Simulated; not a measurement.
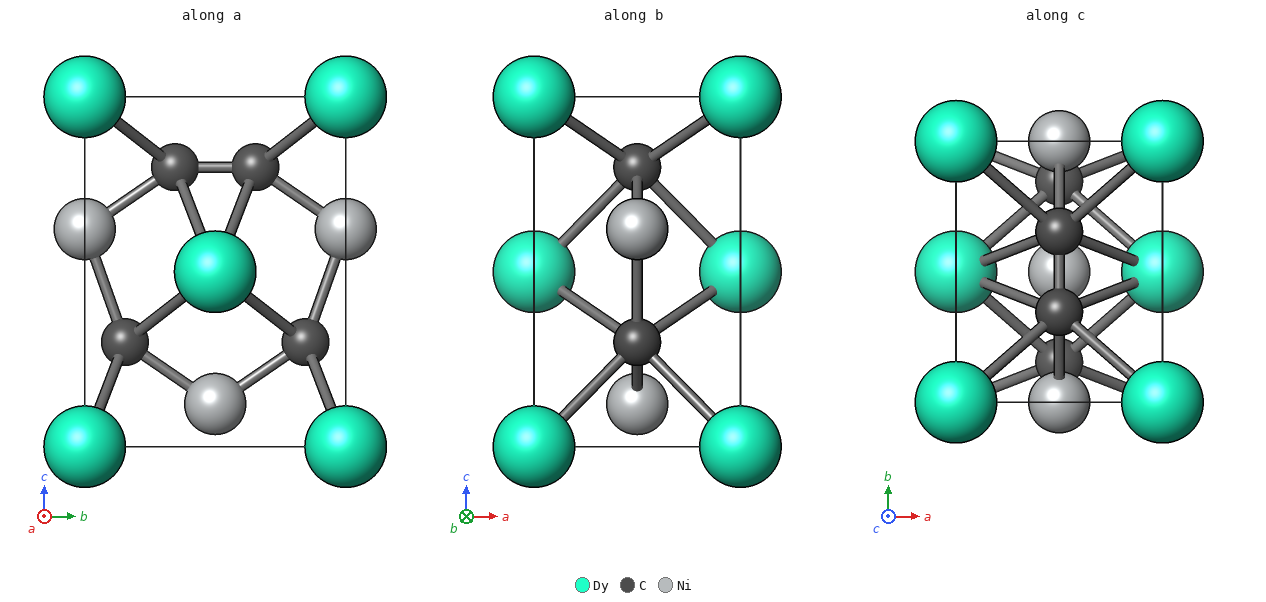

The crystal in a ball-and-stick representation, seen along the a axis, along the b axis and along the c axis. Lines trace the edges of the conventional unit cell.

Edges and angles: a = 3.578 Å, b = 4.523 Å, c = 6.062 Å, α = 90.00°, β = 90.00°, γ = 90.00°.

Treated as bonds: C–C up to 1.76 Å, C–Dy up to 3.33 Å, C–Ni up to 2.39 Å (cut-off distances).

The composition is DyNiC2.

Q: Which of the Bravais lattices applies?

A: Base-centred orthorhombic.

Q: Which space group does it belong to?

A: Amm2 (No. 38), with Dy on 2a, C on 4e and Ni on 2b.

Q: Does the bonding give isolated units, chains, sheets or a framework?

A: The bonds build a three-dimensional framework.

The model is a structure as deposited in the Crystallography Open Database, scaled to 102.2 % of the listed volume; its atoms and cell weren't optimised. The program was used for an electronic-structure calculation on it.

The run behind this (4 atoms in its input) took 2.4 min of wall time on one thread (processor not recorded). The program was a development build.
